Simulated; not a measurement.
**CaSi2: lattice vibrations and screening**

This session takes CaSi2 and sets out to compute the phonons at Γ and, if it has a gap, its response to an electric field and read the electric field gradients at the nuclei.

Method: DFT PBEsol, scalar-relativistic, plane waves, PAW.

## Step 1: The system as given

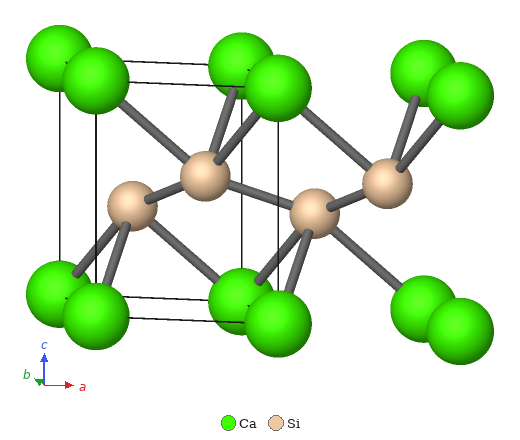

Start, viewed slightly off an axis; calcium green, silicon light orange. 2×1×1 cells are drawn. Atoms on the faces are drawn again on the opposite ones.

As a file:

```
CELL_PARAMETERS angstrom
3.88061 0.00000 0.00000
-1.94031 3.36071 0.00000
0.00000 0.00000 4.77605
ATOMIC_POSITIONS crystal
Ca 0.00000 0.00000 0.00000
Si 0.33333 0.66667 0.41578
Si 0.66667 0.33333 0.58422
```

It is the result of an earlier relaxation at this level (volume 20.76 Å³/atom; gap on the mesh: none (metal)).

## Step 2: Phonons at the zone centre

The input, input.yaml:

```yaml
crystal:
  lattice:
    - [3.8806115657, 0.0, 0.0]
    - [-1.9403057829, 3.3607081981, 0.0]
    - [0.0, 0.0, 4.7760511837]
  atoms:
    - { symbol: Ca, position: [0.0, 0.0, 0.0] }
    - { symbol: Si, position: [0.3333333333, 0.6666666667, 0.4157766861] }
    - { symbol: Si, position: [0.6666666667, 0.3333333333, 0.5842233139] }
basis:
  ecutwfc: 420
kpoints:
  mp_grid: { grid: [12, 12, 10] }
hamiltonian:
  xc: pbesol
scf:
  occupations: { method: fermi_dirac, width: 0.15 }
output:
  eigenvalues: true
phonons:
  method: dfpt
  eigenvectors: true
```

Command:

```console
dft run input.yaml --threads 1 --pin off --max-ram 2560MiB --backend cpu --events-out ev --progress --plain --runs-dir out
```

Output, shortened:

```text
Warning: RAYON_NUM_THREADS=1 ignored (pool sized by the plan → 1); use --threads N
[...]
Pseudopotentials: kind: paw
Pseudopotential: Ca, paw, valence charge 10, recommended cutoff 420 eV (normal), Ca.paw
Pseudopotential: Si, paw, valence charge 4, recommended cutoff 420 eV (normal), Si.paw
Functional definition: PBEsol
[...]
Crystal: 3 atoms, lattice volume = 62.287 Å³
Basis set: ecut = 420 eV, 1263 PW (Γ), exchange–correlation on 54×54×64 points (8 copies of the dense FFT grid, shifted against one another)
Bands: 13, of which v1, the nominal top of the filled ones, is band 9 counted from 1 (8 counted from 0)
Symmetry: 12 space group operations
k-points: 398 of 1440 (irreducible under 2 space group operations, time reversal used)
[...]
SCF iter   1: F=—  HF=-3037.975448 eV  |F-HF|=—  |Δ(HF+E_count)|=         —  Δρ=4.84e-3  dr2=2.04e-2  ethr=1.77e-3  ⟨swp⟩=6.9  Hψ=36232  notcnv=0
[...]
SCF iter   9: F=-3037.969507 eV  HF=-3037.969507 eV  |F-HF|=9.09e-13  |Δ(HF+E_count)|=  6.37e-12  Δρ=4.63e-8  dr2=8.99e-13  ethr=1.00e-12  ⟨swp⟩=5.9  Hψ=22240  notcnv=0
[...]
SCF converged after 9 iterations
Free energy (F): -3037.969507 eV
[...]
E sigma→0 (E₀):  -3037.943711 eV
Entropy (-TS):   -0.051593 eV (-17.198 meV/atom)
Fermi energy:    8.247593 eV
[...]
--- Band table (eV; the first three rows and the last of 398) ---
  k-point 0: bands = ["-32.6048", "-13.8253", "-13.6473", "-13.6473", "-3.4786", "4.3212", "6.3527", "6.5389", "6.5389", "9.3604", "10.2470", "10.2470", "11.5793"]
[...]
--- Phonons (Γ-DFPT): 4 representative perturbations + reference, on 398 of 1440 k-points (Σ response iterations 12) ---
  k mesh reduced under 2 symmetry operations, with k and −k counted as one. Each operation leaves every solved perturbation unchanged. A smaller set is not used because it would not reduce the number of displacements times k-points to solve
  ASR residual: 2.472e-4 → 0.000e0 eV/Å²; symmetrization residual: 3.675e-6 eV/Å²
  ASR residual per site (eV/Å²): 2.47e-4 4.04e-5 4.04e-5
  Γ frequencies (cm⁻¹): 0.00 0.00 0.00 187.95 187.95 219.63 283.81 436.06 436.06
  non-analytic LO–TO correction: not included (Born effective charges unavailable; polar crystals: no LO–TO splitting at Γ)
```

It took 76 s on 1 thread of Intel Xeon 6975P-C (Granite Rapids), shared host; peak memory 1.3 GiB.

The optical modes at Γ, the three translations left out (i: imaginary):

```csv
cm⁻¹,modes
188,2
220,1
284,1
436,2
```

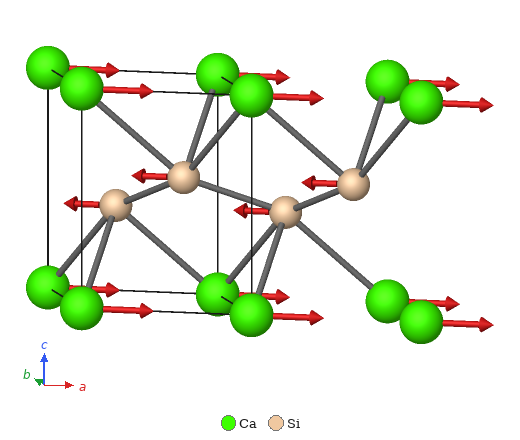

Displacements in the lowest optical mode (188 cm⁻¹), as red arrows in proportion to each atom's move. It is one member of a degenerate level, so its direction within the level is arbitrary.

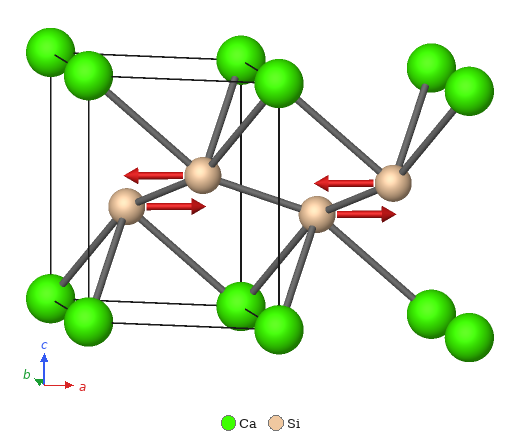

Displacements in the highest mode (436 cm⁻¹), as red arrows in proportion to each atom's move. It is one member of a degenerate level, so its direction within the level is arbitrary.

## Step 3: Field gradients

input.yaml: that of step 2 with these lines changed.

```diff
@@ -18,5 +18,11 @@
 output:
+  forces: true
+  stress: true
   eigenvalues: true
-phonons:
-  method: dfpt
-  eigenvectors: true
+  efg: {}
+checkpoint:
+  read: start.run
+  write: ck
+  compress: false
+  write_wavefunctions: false
+  write_every: 100000
```

Command:

```console
dft run input.yaml --threads 1 --pin off --max-ram 2560MiB --backend cpu --events-out ev --progress --plain --runs-dir out
```

Output, shortened:

```text
Warning: RAYON_NUM_THREADS=1 ignored (pool sized by the plan → 1); use --threads N
[...]
[... 4 set-up lines as earlier in the session ...]
[...]
Crystal: 3 atoms, lattice volume = 62.287 Å³
Basis set: ecut = 420 eV, 1263 PW (Γ), exchange–correlation on 54×54×64 points (8 copies of the dense FFT grid, shifted against one another)
Bands: 13, of which v1, the nominal top of the filled ones, is band 9 counted from 1 (8 counted from 0)
[... 1 set-up line as earlier in the session ...]
Space group: P-3m1 (ITA 164), of the structure as read, at distance tolerance 4.0e-5 Å
k-points: 162 of 1440
[...]
  atom   2  Si     0.00000000    -0.00000000    -0.00043258
  atom   3  Si    -0.00000000     0.00000000     0.00043258
[...]
--- Stress (GPa, compression-positive) ---
        0.000029       0.000000      -0.000000
        0.000000       0.000029      -0.000000
       -0.000000      -0.000000      -0.004796
  P = ⅓ Tr σ = -0.0016 GPa (-0.016 kbar)
--- PAW observables at the nuclei: V_zz in 10²¹ V/m², potentials from the cell's mean, atoms counted from 1 ---
  atom   1  Ca V_zz =    +1.373520   η = 0.0000   by run symmetry: allowed
            electrostatic potential = -2214.368623 V   contact ρ = none
  atom   2  Si V_zz =    -1.653223   η = 0.0000   by run symmetry: allowed
            electrostatic potential = -1359.694526 V   contact ρ = none
  atom   3  Si V_zz =    -1.653223   η = 0.0000   by run symmetry: allowed
            electrostatic potential = -1359.694526 V   contact ρ = none
--- Band table (eV; the first three rows and the last of 162) ---
  k-point 0: bands = ["-32.6048", "-13.8253", "-13.6473", "-13.6473", "-3.4786", "4.3212", "6.3527", "6.5389", "6.5389", "9.3604", "10.2470", "10.2470", "11.5793"]
[...]
```

Run time: 4.3 s. Hardware: 1 thread of Intel Xeon 6975P-C (Granite Rapids), shared host; peak memory 0.47 GiB.

One row a distinct site:

| atom | V_zz (10²¹ V/m²) | η |
| --- | --- | --- |
| Ca1 | 1.37 | 0.00 |
| Si2 | -1.65 | 0.00 |

## Step 4: Results

| quantity | value |
| --- | --- |
| optical modes at Γ | 188 to 436 cm⁻¹ |
| largest V_zz, in size | 1.65 ×10²¹ V/m² at Si |

What this shows: All optical modes at Γ are real, so no distortion that keeps the cell lowers the energy to second order; other wave vectors were not tested by this run. Si2 feels the strongest gradient, -1.65 ×10²¹ V/m². η is zero at all sites: each lies on an axis of threefold or higher symmetry, or has no gradient. In a metal such response values depend on mesh and smearing, which were not converged here.
